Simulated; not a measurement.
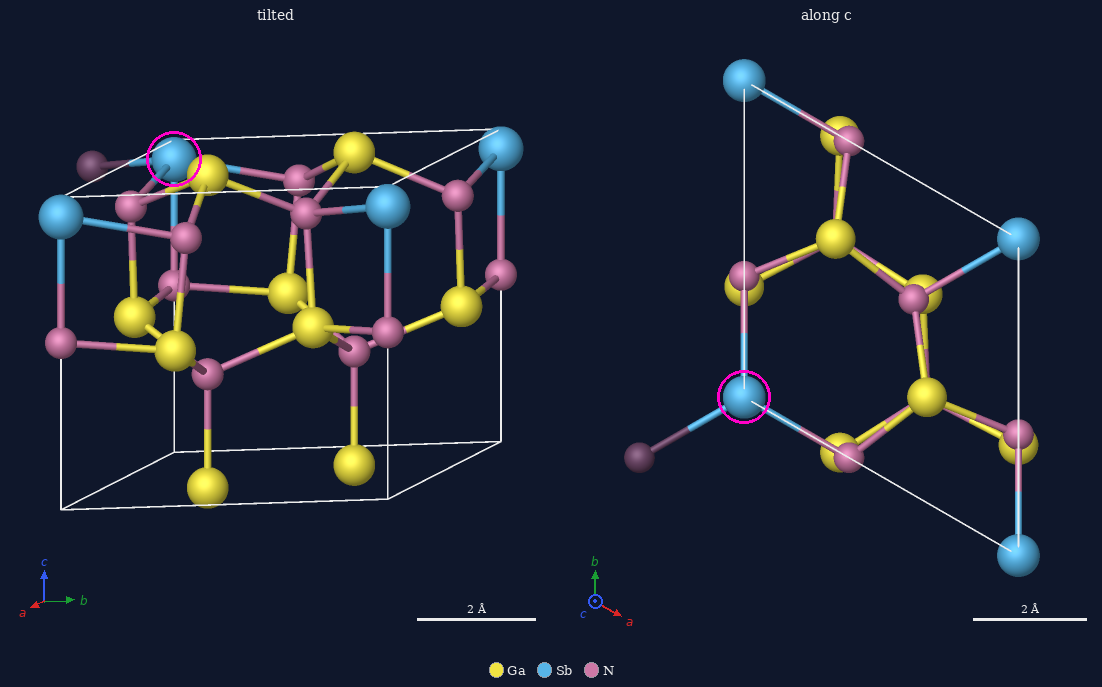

Shown here is a ball-and-stick view of the crystal, taken slightly off an axis and along the c axis. Atoms at the boundary of the conventional unit cell (the box) are drawn once for each face, edge or corner they touch. The neighbours of the ringed atom that lie outside the box are added in fainter colours.

The box has a = 5.65 Å, b = 5.65 Å, c = 5.41 Å, α = 90.00°, β = 90.00°, γ = 120.00°.

Work out the formula from the picture.

Answer. Ga5SbN6. The cell holds 5 Ga, 1 Sb, 6 N, counting shared atoms by their share.

Give the element and the coordination of the marked atom.

Answer. It is the only antimony atom in the cell, bonded to four N at about 2.2 Å.

What is the Hermann-Mauguin symbol of the space group?

Answer. P31m (No. 157).

Is the bonded network molecular, chain-like, layered or three-dimensional?

Answer. The bonds build a three-dimensional framework.

Starting structure: a structure listed in the Materials Project, with elements exchanged, so it need not be a known form of the compound. Earlier steps of the study, as a rule a relaxation of our own, may have changed the cell and positions, so they can lie some per cent off the listed ones. It went into a calculation with the program.

The run behind this (12 atoms in its input, 2 SCF iterations) took 2.2 min of wall time on 2 threads of Arm Neoverse V2, with a peak memory of 0.83 GiB. Command: `dft run input.yaml --threads 2 --pin off --max-ram 5120MiB --backend cpu --events-out ev --progress --plain --runs-dir out`. The host was shared, and the program was a development build.
